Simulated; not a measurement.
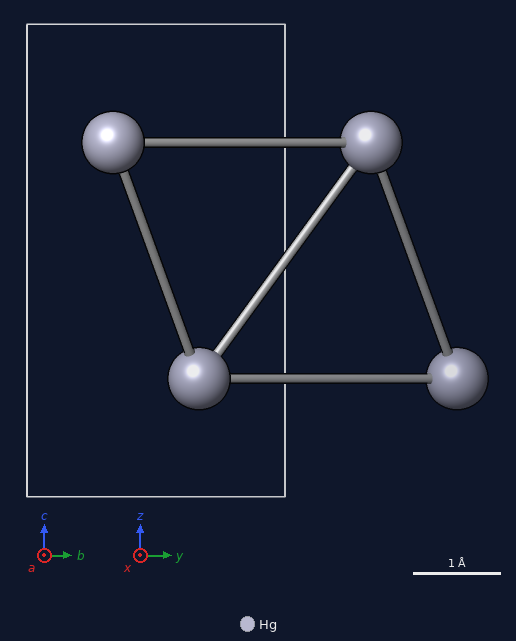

A scan of crystalline Hg (P6_3/mmc): the ratio of the cell's length along z to its lengths across, counted as 1 for the reference, is changed at fixed volume (a c/a path), with the atoms kept at their fractional coordinates. x, y and z are the Cartesian axes of the input. The picture shows the reference cell. A ball-and-stick model of the cell of the calculation, repeated 2 × 2 × 1 with one cell outlined, seen along the a axis.

These are results of DFT PBE+D3(BJ), scalar-relativistic, plane waves, PAW, not measurements. Set-up: plane-wave cutoff 420 eV; k-point mesh 18 × 18 × 10; occupations gaussian; smearing width 0.15 eV; no spin polarisation. Energies (free energies at the smearing named) are counted from the cell as listed in its source, which wasn't relaxed.

```
CELL_PARAMETERS angstrom
3.46181 0.00000 0.00000
-1.73090 2.99802 0.00000
0.00000 0.00000 5.48755
ATOMIC_POSITIONS crystal
Hg 0.66667 0.33333 0.75000
Hg 0.33333 0.66667 0.25000
```

> Give the energy at each point (the relative ratio: 0.85, 0.92, 0.96, 1.00, 1.10, 1.20).

```csv
axial ratio over its reference value,ΔE (meV/atom)
0.85,7.3
0.92,3.0
0.96,0.6
1.00,0.0
1.10,8.3
1.20,26.6
```

The lowest computed point lies at the relative ratio 1.00 (0.0 meV/atom). The unrelaxed reference is under a pressure of −1.1 GPa. The distortion keeps the space group P6_3/mmc. At the relative ratio 1.20 the cell of the drawing goes a 3.462 → 3.258 Å, b 3.462 → 3.258 Å, c 5.488 → 6.197 Å.

The computed profile:

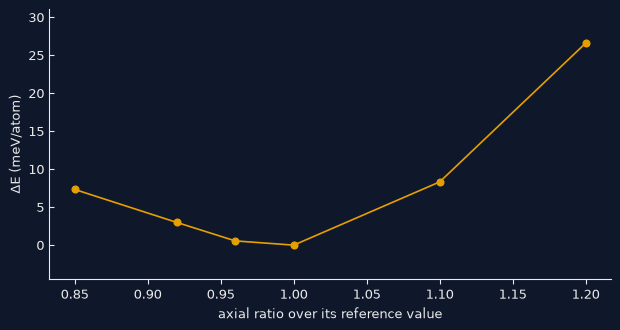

Time and hardware: 6 of the runs behind this (PBE+D3(BJ) single point; inputs of 2 atoms) took 18 to 29 s of wall time each (median 20 s), on one thread of Arm Neoverse N1. Launch command: `dft run input.yaml --threads 1 --pin off --max-ram 1228MiB --backend cpu --events-out ev --progress --plain --runs-dir out`. The hosts were shared, so the times are rough. The program was a development build.
